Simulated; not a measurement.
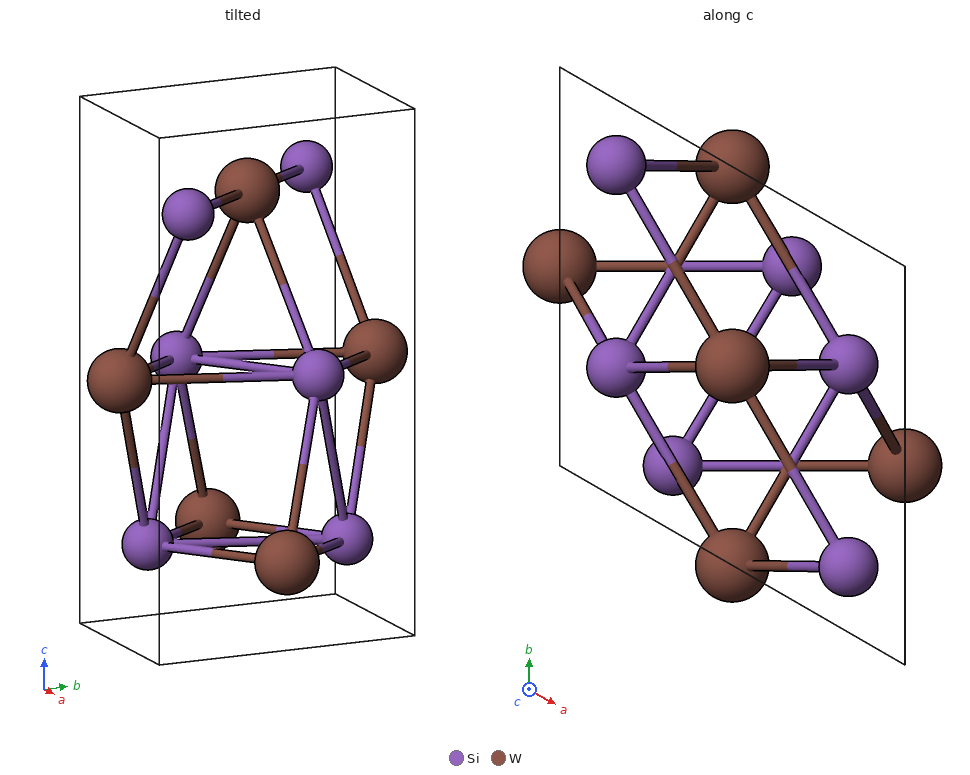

Crystal structure, ball-and-stick style, seen slightly off an axis and along the c axis. The conventional unit cell is outlined; an atom on or near a face, edge or corner is repeated at each equivalent position.

Si₂W, space group P6_222 (No. 180), a = 4.46 Å, b = 4.46 Å, c = 6.77 Å, α = 90.00°, β = 90.00°, γ = 120.00°.

Run with DFT PBEsol, scalar-relativistic, plane waves, PAW and these settings: a 420 eV plane-wave basis, a 12×12×6 grid in reciprocal space, Gaussian smearing of 0.15 eV, no spin polarisation.

Is the electronic structure metallic or gapped?

Answer. A semiconductor at this level, with a gap of 0.22 eV on the k-mesh (the true edges may lie between mesh points, so the gap can be somewhat smaller).

How far is the cell from zero pressure?

Answer. The computed pressure is 6.8 GPa (compressed: it would expand). The stress isn't hydrostatic: its largest component is 11.6 GPa in size.

Origin of the cell: a structure listed in the Materials Project. The cell was then strained or its atoms displaced on purpose. An electronic-structure calculation with the program was run on it.

At this level of theory the run's own cell isn't at rest (compressed, at 7 GPa), so its distances can differ from those at equilibrium, the more so the softer the solid.

Timing: the PBEsol single point behind this (9 atoms in its input) took 4.8 s of wall time on 2 threads of AMD EPYC 9R45 (Zen 5), with a peak memory of 0.55 GiB. Launch command: `dft run input.yaml --threads 2 --pin off --max-ram 5120MiB --backend cpu --events-out ev --progress --plain --runs-dir out`. The host was shared, so the time is rough. The program was a development build.
